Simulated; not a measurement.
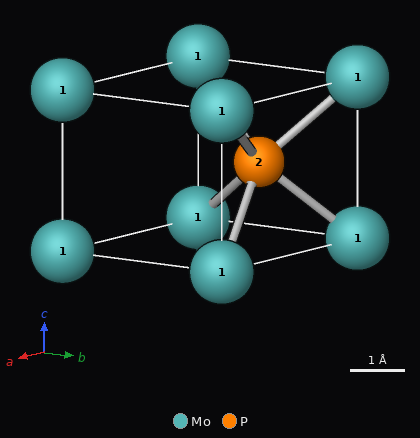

*The structure as given in the input (ball-and-stick view of the cell of the calculation, seen at an oblique angle; atoms are numbered from 1 in the order of the input). An atom can appear more than once, as a periodic image.*

Near neighbours in the periodic cell (some may lie outside the picture): Mo has 6 P at 2.45 Å; P has 6 Mo at 2.45 Å.

Geometry relaxation, with input and output: MoP

- system: MoP (2 atoms in the cell)
- method: DFT PBE, scalar-relativistic, plane waves, PAW, no spin polarisation

The structure derives from an entry of the Crystallography Open Database. Figures and captions count atoms from 1; the log counts them from 0 in places.

Log
```
Engine: dft, x86_64-unknown-linux-gnu
Pseudopotentials: kind: paw
Pseudopotential: Mo, paw, valence charge 14, recommended cutoff 420 eV (normal), Mo.paw
Pseudopotential: P, paw, valence charge 5, recommended cutoff 420 eV (normal), P.paw
Functional definition: PBE
  parameter kappa = 0.804
  parameter beta = 0.06672455060314922
  exchange = pbe_x(kappa = kappa, mu = beta*pi^2/3)
  correlation = pbe_c(beta = beta)
Crystal: 2 atoms, lattice volume = 28.706 Å³
Basis set: ecut = 420 eV, 551 PW (Γ), exchange–correlation on 48×48×48 points (8 copies of the dense FFT grid, shifted against one another)
Bands: 14, of which v1, the nominal top of the filled ones, is band 10 counted from 1 (9 counted from 0)
Symmetry: 12 space group operations
Space group: P-6m2 (ITA 187), of the structure as read, at distance tolerance 3.1e-5 Å
k-points: 296 of 4536 (time reversal used)
Non-local potential: Mo, projectors of the file, l = 0: 3, l = 1: 2, l = 2: 2, l = 3: 1
Non-local potential: P, projectors of the file, l = 0: 2, l = 1: 2, l = 2: 2
PAW form: soft (Blöchl's): semilocal exchange-correlation on the pseudo side does not see the compensation charge
PAW one-centre angular grid: Mo, 590 points (default); XC on 64 Gauss nodes
PAW one-centre angular grid: P, 110 points (default); XC on 64 Gauss nodes
Initial density: superposition of atomic densities (neutral atoms: chi_scale 0, normalization atom), corrected by the library's trained network
Initial wavefunctions: pseudopotential atomic-orbital guess
Functional: x = pbe(κ = 0.804, μ = 0.2195149727645171), c = pbe(β = 0.06672455060314922)
SCF iter   1: F=—  HF=-5713.063895 eV  |F-HF|=—  |Δ(HF+E_count)|=         —  Δρ=6.77e-3  dr2=5.55e-3  ethr=1.77e-3  ⟨swp⟩=5.1  Hψ=24337  notcnv=0
preconditioner: auto → none  [metal: Δε(μ)=0.037 eV  Ē_g=8.823 eV  σ=0.100 eV  W_gap=0.20  n_scr=8 (ndim 8)  ℏωp=23.0 eV  f_vac=0.000  D(μ)=0.88/eV (n_scr^D=8)  sad-step TF]
SCF iter   2: F=—  HF=-5713.064895 eV  |F-HF|=—  |Δ(HF+E_count)|=   1.00e-3  Δρ=4.01e-3  dr2=2.38e-3  ethr=2.92e-5  ⟨swp⟩=1.1  Hψ=6541  notcnv=0
SCF iter   3: F=—  HF=-5713.065447 eV  |F-HF|=—  |Δ(HF+E_count)|=   5.52e-4  Δρ=3.10e-4  dr2=1.75e-5  ethr=1.25e-5  ⟨swp⟩=2.1  Hψ=5642  notcnv=0
SCF iter   4: F=—  HF=-5713.065447 eV  |F-HF|=—  |Δ(HF+E_count)|=   1.23e-7  Δρ=6.84e-5  dr2=7.85e-7  ethr=9.22e-8  ⟨swp⟩=2.0  Hψ=6588  notcnv=0
iter 5 did not close the SCF: its close was put off for the readings that it lacked (scf_convergence_deferred on its scf_iter line)
SCF iter   5: F=-5713.065447 eV  HF=-5713.065447 eV  |F-HF|=1.24e-9  |Δ(HF+E_count)|=   2.32e-7  Δρ=1.42e-5  dr2=4.12e-8  ethr=4.13e-9  ⟨swp⟩=2.7  Hψ=6405  notcnv=0
SCF iter   6: F=-5713.065447 eV  HF=-5713.065447 eV  |F-HF|=1.79e-10  |Δ(HF+E_count)|=   1.08e-8  Δρ=2.37e-6  dr2=1.08e-9  ethr=2.17e-10  ⟨swp⟩=6.7  Hψ=24061  notcnv=0
SCF 1 converged in 6 iterations: F = -5713.065447 eV  dr2 = 1.08e-9
  greatest PAW one-centre occupation: 0.998 electrons in one spin orbital (limit 2), on the Mo atom at site 0 (counted from 0), in its partial waves of l = 0
relax step   1: F+E_penalty+E_count = -5713.06544749 eV  Δ(F+E_penalty+E_count) = +0.000e0 eV  max|allowed force component| = 2.776e-17 eV/Å  Δτ_max = 0.0000 Å  P = +2.686 GPa  Ω = 28.706 Å³  (6 SCF iters, dr2 threshold 1.00e-7 eV, accepted)
Crystal: 2 atoms, lattice volume = 29.200 Å³
Basis set: ecut = 420 eV, 599 PW (Γ), exchange–correlation on 48×48×48 points (8 copies of the dense FFT grid, shifted against one another)
Initial density: handed on by an earlier stage of this run
Initial wavefunctions: those handed on with the density
iter 1 solved again at ethr=3.19e-6 eV; its pass at ethr=3.10e-3 eV (dr2=6.07e-4 eV) is discarded
SCF iter   1: F=—  HF=-5713.067476 eV  |F-HF|=—  |Δ(HF+E_count)|=         —  Δρ=1.53e-3  dr2=6.71e-4  ethr=3.19e-6  ⟨swp⟩=1.9  Hψ=28734  notcnv=0
preconditioner: auto → none  [metal: Δε(μ)=0.015 eV  Ē_g=8.702 eV  σ=0.100 eV  W_gap=0.09  n_scr=8 (ndim 8)  ℏωp=22.8 eV  f_vac=0.000  D(μ)=0.95/eV (n_scr^D=8)]
SCF iter   2: F=—  HF=-5713.067340 eV  |F-HF|=—  |Δ(HF+E_count)|=   1.36e-4  Δρ=6.78e-4  dr2=9.96e-5  ethr=3.19e-6  ⟨swp⟩=2.1  Hψ=5721  notcnv=0
SCF iter   3: F=—  HF=-5713.067334 eV  |F-HF|=—  |Δ(HF+E_count)|=   5.98e-6  Δρ=1.52e-4  dr2=3.92e-6  ethr=5.24e-7  ⟨swp⟩=1.8  Hψ=5387  notcnv=0
iter 4 did not close the SCF: its close was put off for the readings that it lacked (scf_convergence_deferred on its scf_iter line)
SCF iter   4: F=-5713.067334 eV  HF=-5713.067334 eV  |F-HF|=1.42e-8  |Δ(HF+E_count)|=   3.97e-7  Δρ=1.57e-5  dr2=2.83e-8  ethr=2.06e-8  ⟨swp⟩=2.1  Hψ=5773  notcnv=0
iter 5 did not close the SCF: its close was put off for the readings that it lacked (scf_convergence_deferred on its scf_iter line)
SCF iter   5: F=-5713.067334 eV  HF=-5713.067334 eV  |F-HF|=3.17e-10  |Δ(HF+E_count)|=   2.25e-8  Δρ=2.48e-6  dr2=6.45e-10  ethr=1.49e-10  ⟨swp⟩=2.3  Hψ=6462  notcnv=0
SCF iter   6: F=-5713.067334 eV  HF=-5713.067334 eV  |F-HF|=3.46e-11  |Δ(HF+E_count)|=  5.13e-10  Δρ=4.01e-7  dr2=4.30e-11  ethr=3.39e-12  ⟨swp⟩=4.2  Hψ=20036  notcnv=0
SCF 2 converged in 6 iterations: F = -5713.067334 eV  dr2 = 4.30e-11
relax step   2: F+E_penalty+E_count = -5713.06733424 eV  Δ(F+E_penalty+E_count) = -1.887e-3 eV  max|allowed force component| = 2.776e-17 eV/Å  Δτ_max = 0.0000 Å  P = -0.752 GPa  Ω = 29.200 Å³  energy of the carried Pulay correction = -1.173e-4 eV  (6 SCF iters, dr2 threshold 2.00e-7 eV, accepted)
Crystal: 2 atoms, lattice volume = 29.067 Å³
Basis set: ecut = 420 eV, 575 PW (Γ), exchange–correlation on 48×48×48 points (8 copies of the dense FFT grid, shifted against one another)
iter 1 solved again at ethr=7.08e-7 eV; its pass at ethr=3.10e-3 eV (dr2=1.34e-4 eV) is discarded
SCF iter   1: F=—  HF=-5713.068461 eV  |F-HF|=—  |Δ(HF+E_count)|=         —  Δρ=7.33e-4  dr2=1.39e-4  ethr=7.08e-7  ⟨swp⟩=2.7  Hψ=27757  notcnv=0
preconditioner: auto → none  [metal: Δε(μ)=0.009 eV  Ē_g=8.732 eV  σ=0.100 eV  W_gap=0.05  n_scr=8 (ndim 8)  ℏωp=22.8 eV  f_vac=0.000  D(μ)=0.93/eV (n_scr^D=8)]
SCF iter   2: F=—  HF=-5713.068424 eV  |F-HF|=—  |Δ(HF+E_count)|=   3.76e-5  Δρ=2.96e-4  dr2=1.40e-5  ethr=7.08e-7  ⟨swp⟩=2.5  Hψ=6135  notcnv=0
SCF iter   3: F=—  HF=-5713.068423 eV  |F-HF|=—  |Δ(HF+E_count)|=   5.93e-7  Δρ=8.44e-5  dr2=9.84e-7  ethr=7.35e-8  ⟨swp⟩=1.1  Hψ=4285  notcnv=0
iter 4 did not close the SCF: its close was put off for the readings that it lacked (scf_convergence_deferred on its scf_iter line)
SCF iter   4: F=-5713.068423 eV  HF=-5713.068423 eV  |F-HF|=8.99e-10  |Δ(HF+E_count)|=   1.01e-7  Δρ=5.95e-6  dr2=4.13e-9  ethr=5.18e-9  ⟨swp⟩=1.6  Hψ=5082  notcnv=0
iter 5 did not close the SCF: its close was put off for the readings that it lacked (scf_convergence_deferred on its scf_iter line)
SCF iter   5: F=-5713.068423 eV  HF=-5713.068423 eV  |F-HF|=5.46e-12  |Δ(HF+E_count)|=   2.83e-9  Δρ=7.23e-7  dr2=6.93e-11  ethr=2.18e-11  ⟨swp⟩=2.1  Hψ=6454  notcnv=0
SCF iter   6: F=-5713.068423 eV  HF=-5713.068423 eV  |F-HF|=1.82e-12  |Δ(HF+E_count)|=  2.55e-11  Δρ=1.00e-7  dr2=2.10e-12  ethr=1.00e-12  ⟨swp⟩=4.0  Hψ=19006  notcnv=0
SCF 3 converged in 6 iterations: F = -5713.068423 eV  dr2 = 2.10e-12
relax step   3: F+E_penalty+E_count = -5713.06842342 eV  Δ(F+E_penalty+E_count) = -1.089e-3 eV  max|allowed force component| = 1.850e-17 eV/Å  Δτ_max = 0.0000 Å  P = -0.011 GPa  Ω = 29.067 Å³  energy of the carried Pulay correction = -8.794e-5 eV  (6 SCF iters, dr2 threshold 2.00e-7 eV, accepted)
Initial wavefunctions: pseudopotential atomic-orbital guess (no wavefunctions were taken with the density)
iter 1 solved again at ethr=2.41e-8 eV; its pass at ethr=3.10e-3 eV (dr2=4.58e-6 eV) is discarded
SCF iter   1: F=—  HF=-5713.068511 eV  |F-HF|=—  |Δ(HF+E_count)|=         —  Δρ=6.47e-5  dr2=4.26e-8  ethr=2.41e-8  ⟨swp⟩=3.1  Hψ=36673  notcnv=0
preconditioner: auto → none  [metal: Δε(μ)=0.009 eV  Ē_g=8.731 eV  σ=0.100 eV  W_gap=0.05  n_scr=8 (ndim 8)  ℏωp=22.8 eV  f_vac=0.000  D(μ)=0.93/eV (n_scr^D=8)]
SCF iter   2: F=—  HF=-5713.068513 eV  |F-HF|=—  |Δ(HF+E_count)|=   2.01e-6  Δρ=3.22e-5  dr2=9.58e-9  ethr=2.24e-10  ⟨swp⟩=1.9  Hψ=5546  notcnv=0
SCF iter   3: F=—  HF=-5713.068513 eV  |F-HF|=—  |Δ(HF+E_count)|=   8.10e-7  Δρ=1.63e-6  dr2=1.42e-10  ethr=5.04e-11  ⟨swp⟩=2.0  Hψ=6960  notcnv=0
iter 4 did not close the SCF: its close was put off for the readings that it lacked (scf_convergence_deferred on its scf_iter line)
SCF iter   4: F=-5713.068513 eV  HF=-5713.068513 eV  |F-HF|=3.09e-11  |Δ(HF+E_count)|=   1.82e-9  Δρ=2.61e-7  dr2=5.03e-12  ethr=1.00e-12  ⟨swp⟩=2.9  Hψ=6830  notcnv=0
iter 5 did not close the SCF: its close was put off for the readings that it lacked (scf_convergence_deferred on its scf_iter line)
SCF iter   5: F=-5713.068513 eV  HF=-5713.068513 eV  |F-HF|=0.00e0  |Δ(HF+E_count)|=  3.37e-11  Δρ=2.29e-8  dr2=1.04e-13  ethr=1.00e-12  ⟨swp⟩=1.0  Hψ=4144  notcnv=0
iter 6 did not close the SCF: its close was put off for the readings that it lacked (scf_convergence_deferred on its scf_iter line)
SCF iter   6: F=-5713.068513 eV  HF=-5713.068513 eV  |F-HF|=2.73e-12  |Δ(HF+E_count)|=  2.73e-12  Δρ=4.40e-9  dr2=2.83e-15  ethr=1.00e-12  ⟨swp⟩=1.0  Hψ=4144  notcnv=0
iter 7 did not close the SCF: its close was put off for the readings that it lacked (scf_convergence_deferred on its scf_iter line)
SCF iter   7: F=-5713.068513 eV  HF=-5713.068513 eV  |F-HF|=0.00e0  |Δ(HF+E_count)|=  1.82e-12  Δρ=1.02e-9  dr2=1.69e-16  ethr=1.00e-12  ⟨swp⟩=1.0  Hψ=4144  notcnv=0
SCF iter   8: F=-5713.068513 eV  HF=-5713.068513 eV  |F-HF|=0.00e0  |Δ(HF+E_count)|=  1.82e-12  Δρ=2.15e-10  dr2=3.96e-18  ethr=1.00e-12  ⟨swp⟩=2.0  Hψ=10519  notcnv=0
SCF 4 converged in 8 iterations: F = -5713.068513 eV  dr2 = 3.96e-18
relax step   4: F+E_penalty+E_count = -5713.06851348 eV  Δ(F+E_penalty+E_count) = -9.006e-5 eV  max|allowed force component| = 4.626e-17 eV/Å  Δτ_max = 0.0000 Å  P = -0.010 GPa  Ω = 29.067 Å³  stress off target by 2.63e-2 GPa  SCF on the basis re-selected at this cell (its energy is not comparable with the rows above)  (8 SCF iters)
```

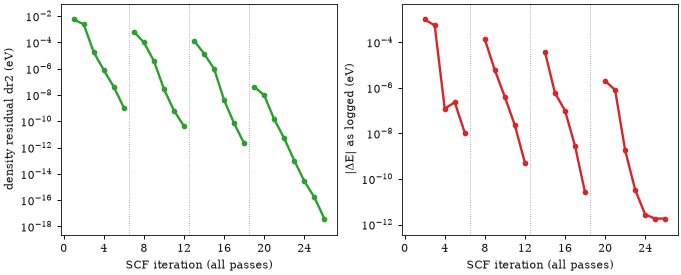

*Convergence of the self-consistent field: density residual dr2 and size of the energy change against the SCF iteration. The dotted lines part the SCF passes of the relaxation: geometry steps, rejected trials and re-solves on a re-selected basis.*

The passes take 6, 6, 6 and 8 iterations.

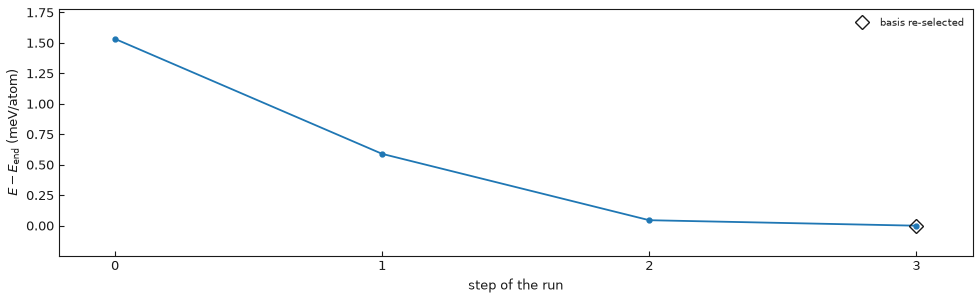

*Progress of the relaxation, step by step (the first geometry is step 0 here and step 1 in the log).*

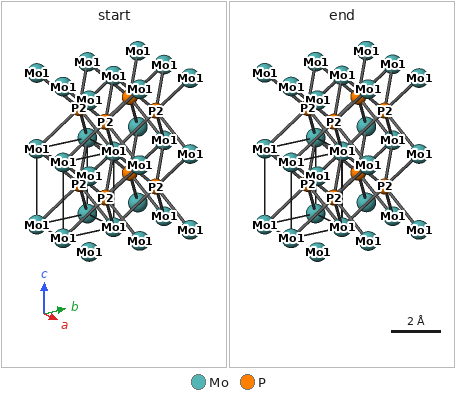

*Before (left) and after (right) the relaxation, at one scale (ball-and-stick view of the cell of the calculation, repeated 2 × 2 × 2, seen slightly off an axis).*

The energy falls by 1.5 meV per atom in 2 geometry steps. All forces vanish by symmetry, so only the cell relaxes. The pressure goes from 2.69 to −0.01 GPa. The atoms keep their places relative to the cell (all moves are under 0.005 Å). The volume changes by +1.3 %, with a = b 3.223 → 3.241 Å (+0.6 %), c 3.191 → 3.195 Å (+0.1 %). Among the contacts that change: Mo1–P2 2.451 → 2.460 Å. The space group stays P-6m2 (No. 187). A last SCF at the same geometry on a re-selected plane-wave basis shifts the energy by next to nothing (0.0 meV per atom). (Atoms are counted from 1 in the order of the input.)

```
basis re-selected at this cell: Δ(F+E_penalty+E_count) = -9.006e-5 eV, ΔP = +0.001 GPa vs the last step (what re-selecting the basis moved, of the pressure what is left beyond the Pulay correction that the steps carried, after the strain that the cell walked since its last selection, with what the two solves' SCF thresholds leave and, on support functions, any second-order correction that the steps lacked; it is no measure of the basis error at this ecutwfc). This SCF's stress stands 2.63e-2 GPa from its target on what of the cell is left free (relax.cell.stress_tol is 5.00e-2 GPa) and its largest allowed force component is 4.63e-17 eV/Å (relax.f_tol is 5.00e-3 eV/Å): within both
SCF converged after 8 iterations
Free energy (F): -5713.068513 eV
Harris-Foulkes:  -5713.068513 eV  (|F-HF|=0.00e0)
Internal energy: -5713.063877 eV  (E = F + TS)
E sigma→0 (E₀):  -5713.066195 eV
Entropy (-TS):   -0.004636 eV (-2.318 meV/atom)
Fermi energy:    16.981922 eV
--- Per-component energies (eV) ---
  E_band       = -67.060811
  E_kinetic    = 516.616020
  E_local      = -1034.986363  (includes V_loc(G=0)·N_el)
  E_nonlocal   = 176.229880
  E_hartree    = 359.784671
  E_xc         = -247.238584
  E_vxc        = -292.863332  (∫ρ·V_xc dr)
  E_paw        = -3770.775204  (= ΣΔE_a)
  E_vpaw       = -151.626412  (= ΣTr[D̂ρ^β])
  E_aug_tail   = 0.000053  (compensation charges beyond the density's cutoff)
  E_ewald      = -1712.694351
  E_smearing   = -0.004636  (= −TS)
  E_closure    = -0.000000  (closes the sum)
  Σ components = -5713.068513   (vs F -5713.068513, Δ=0.00e0)
--- Forces (eV/Å), atoms counted from 1 ---
  atom   1  Mo    -0.00000000     0.00000000     0.00000000
  atom   2  P     -0.00000000    -0.00000000     0.00000000
  max |Σ_I F_I| component: 2.04e-16 eV/Å
--- Stress (GPa, compression-positive) ---
       -0.026318      -0.000000       0.000000
       -0.000000      -0.026318       0.000000
        0.000000       0.000000       0.022794
  P = ⅓ Tr σ = -0.0099 GPa (-0.099 kbar)
--- Band table (eV; the first three rows and the last of 296) ---
  k-point 0: bands = ["-44.2019", "-18.3412", "-18.1499", "-18.1499", "3.1650", "12.9054", "13.7178", "13.7178", "16.3322", "17.2736", "17.2736", "21.0739", "21.0739", "22.4788"]
  k-point 1: bands = ["-44.2009", "-18.3557", "-18.1487", "-18.1487", "3.2472", "12.8046", "13.7566", "13.7566", "16.2861", "17.0592", "17.0592", "21.2452", "21.2452", "22.5523"]
  k-point 2: bands = ["-44.1982", "-18.3961", "-18.1452", "-18.1452", "3.4879", "12.4555", "13.8676", "13.8676", "16.2808", "16.5711", "16.5711", "21.4900", "21.4900", "22.7542"]
  k-point 295: bands = ["-44.1498", "-18.5465", "-18.3487", "-18.3212", "6.2290", "10.2160", "11.3401", "13.7900", "15.7213", "18.5294", "20.2064", "21.1273", "21.2452", "21.8860"]
--- Relaxed structure (3 steps of the walk, 3 accepted, 1 SCFs on fresh bases) ---
  F+E_penalty+E_count = -5713.06851348 eV   max|allowed force component| = 4.626e-17 eV/Å   (the final SCF, on the basis selected at the relaxed cell)
  cell:  # Å, volume = 29.0671 Å³
    - [3.2410431062394047, 2.9029155765779373e-11, 0.0]
    - [-1.6205215531448423, 2.8068256647492373, 0.0]
    - [0.0, 0.0, 3.195226661612334]
  atoms:
    - { symbol: Mo, position: [6.162975822039155e-33, -3.7007434155248937e-17, 0.0] }
    - { symbol: P, position: [0.3333333333333333, 0.6666666666666666, 0.5] }
```

Trajectory as extended XYZ (Å, eV, eV/Å), 4 frames, from step=1 to step=4
```
2
Lattice="3.2230 0.0000 0.0000 -1.6115 2.7912 0.0000 0.0000 0.0000 3.1910" Properties=species:S:1:pos:R:3:forces:R:3 step=1 energy=-5713.06545 pressure_GPa=2.69
Mo    0.0000    0.0000    0.0000    0.0000   0.0000   0.0000
P     0.0000    1.8608    1.5955    0.0000   0.0000   0.0000
2
Lattice="3.2536 0.0000 0.0000 -1.6268 2.8177 0.0000 0.0000 0.0000 3.1851" Properties=species:S:1:pos:R:3:forces:R:3 step=2 energy=-5713.06733 pressure_GPa=-0.75
Mo    0.0000    0.0000    0.0000    0.0000   0.0000   0.0000
P     0.0000    1.8785    1.5926    0.0000   0.0000   0.0000
2
Lattice="3.2410 0.0000 0.0000 -1.6205 2.8068 0.0000 0.0000 0.0000 3.1952" Properties=species:S:1:pos:R:3:forces:R:3 step=3 energy=-5713.06842 pressure_GPa=-0.01
Mo    0.0000    0.0000    0.0000    0.0000   0.0000   0.0000
P     0.0000    1.8712    1.5976    0.0000   0.0000   0.0000
2
Lattice="3.2410 0.0000 0.0000 -1.6205 2.8068 0.0000 0.0000 0.0000 3.1952" Properties=species:S:1:pos:R:3:forces:R:3 step=4 energy=-5713.06851 pressure_GPa=-0.01
Mo    0.0000    0.0000    0.0000    0.0000   0.0000   0.0000
P     0.0000    1.8712    1.5976    0.0000   0.0000   0.0000
```

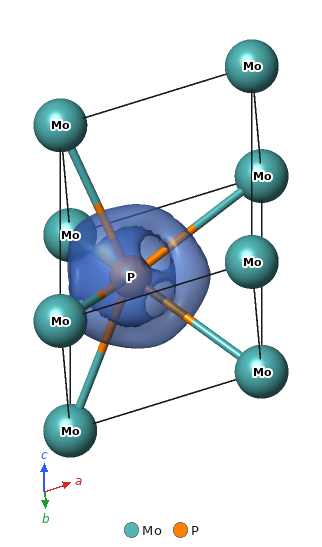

*Isosurface of the ELF at 0.7 (blue), seen at an oblique angle. Only the valence region is drawn (cores and ρ < 0.01 e/Å³ removed). Sticks mark near contacts. The outline is the cell set on symmetry axes.*

Profiles from the grid: Mo–P (2.46 Å): the ELF is about 0.45 at the midpoint. The plotted fields are those of the smooth pseudo-waves, so they aren't physical inside the PAW spheres.

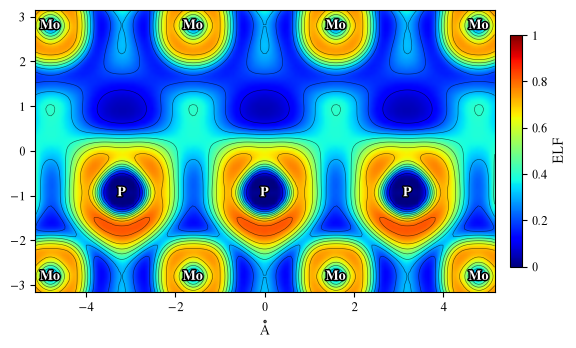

*ELF on the (110) plane of the conventional cell.*

The section cuts through Mo and P sites. Mo–P (2.46 Å): the ELF is about 0.45 at the midpoint. The strong features right at Mo lie inside the PAW spheres (semicore, d or f shells) and say nothing about bonding.

The run was set up as follows.

Input
```yaml
crystal:
  lattice:
    - [3.2230000535, 0.0, 0.0]
    - [-1.6115000268, 2.7911999227, 0.0]
    - [0.0, 0.0, 3.191]
  atoms:
    - { symbol: Mo, position: [0.0, 0.0, 0.0] }
    - { symbol: P, position: [0.3333333333, 0.6666666667, 0.5] }
basis:
  ecutwfc: 420
kpoints:
  mp_grid: { grid: [18, 18, 14] }
hamiltonian:
  xc: pbe
scf:
  occupations: { method: gaussian, width: 0.1 }
output:
  forces: true
  stress: true
  eigenvalues: true
  write_density: true
  write_potential: true
  elf: true
  volumetric_format: npy
relax:
  adjacent_minimum: "off"
  f_tol: 0.005
  max_steps: 80
  cell: { stress_tol: 0.05 }
```

Run as:
```bash
dft run input.yaml --threads 1 --pin off --max-ram 2560MiB --backend cpu --events-out ev --progress --plain --runs-dir out
```

Results in brief

- outcome: converged
- space group (tolerance 0.01 Å): P-6m2 (187)
- electrons treated: 19
- free energy: −5713.0685 eV
- Fermi energy: 16.982 eV
- gap on the k-point mesh: none (metallic)
- pressure: −0.01 GPa
- final volume: 29.07 Å³
- largest force (length of the vector) at the end: under 0.001 eV/Å
- final cell: a = 3.241 Å, b = 3.241 Å, c = 3.195 Å, α = 90.00°, β = 90.00°, γ = 120.00°
- hardware: 1 thread of Intel Xeon @ 2.50GHz (Skylake/Cascade Lake), 189 GiB of memory available, shared host
- wall time: 1.9 min
- peak memory: 0.47 GiB
